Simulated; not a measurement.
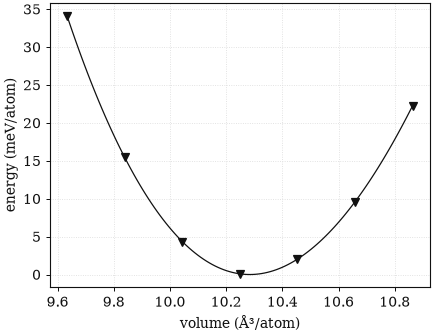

The plot gives the computed energy against volume for ZrB₂, space group P6/mmm (No. 191).

The given structure:
```cif
data_structure
_symmetry_space_group_name_H-M 'P 1'
_symmetry_Int_Tables_number 1
_cell_length_a 3.1700
_cell_length_b 3.1700
_cell_length_c 3.5330
_cell_angle_alpha 90.000
_cell_angle_beta 90.000
_cell_angle_gamma 120.000
_cell_volume 30.75
loop_
_atom_site_label
_atom_site_type_symbol
_atom_site_fract_x
_atom_site_fract_y
_atom_site_fract_z
_atom_site_occupancy
Zr1 Zr 0.00000 0.00000 0.00000 1
B1 B 0.66667 0.33333 0.50000 1
B2 B 0.33333 0.66667 0.50000 1
```

Computed with an electronic-structure code: all-electron LAPW DFT, no spin polarisation; energies at scaled volumes of the given cell, shape and fractions fixed, counted from the fit's minimum, third-order Birch-Murnaghan fit. Level: PBE.

- k mesh: 10×10×8
- occupations: Fermi–Dirac
- smearing width: 0.05 eV
- potentials: all electron LAPW, scalar relativistic
- program settings: basis error eV/atom 0.001

This calculation gives: equilibrium volume 10.28 Å³/atom and bulk modulus 239 GPa.

Now Zr is replaced by Nb on all its sites, which gives NbB₂ in the same structure. How do these quantities change?

The equilibrium volume falls from 10.28 to 9.28 Å³/atom (−10 %) and the bulk modulus rises from 239 to 288 GPa (+21 %).

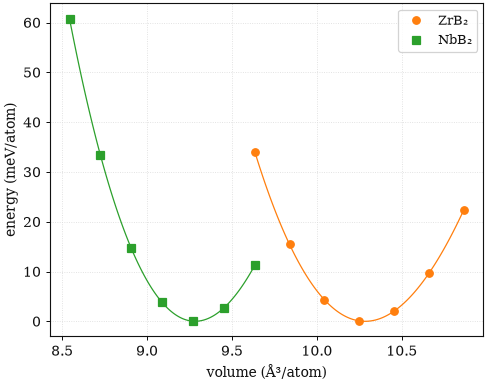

The two results together.

For both, limits of the calculation: shape and atomic fractions are frozen while scaling, which makes layered, chain and framework solids too stiff.

V0 and the bulk modulus come from third-order Birch–Murnaghan fits.

Cost: of two timed runs behind this (PBE equation of state; inputs of 3 atoms), the shorter took 36 s of wall time and the longer 50 s, on 2 threads of Arm Neoverse V1 or Arm Neoverse V2. The hosts were shared, and the program was a development build.
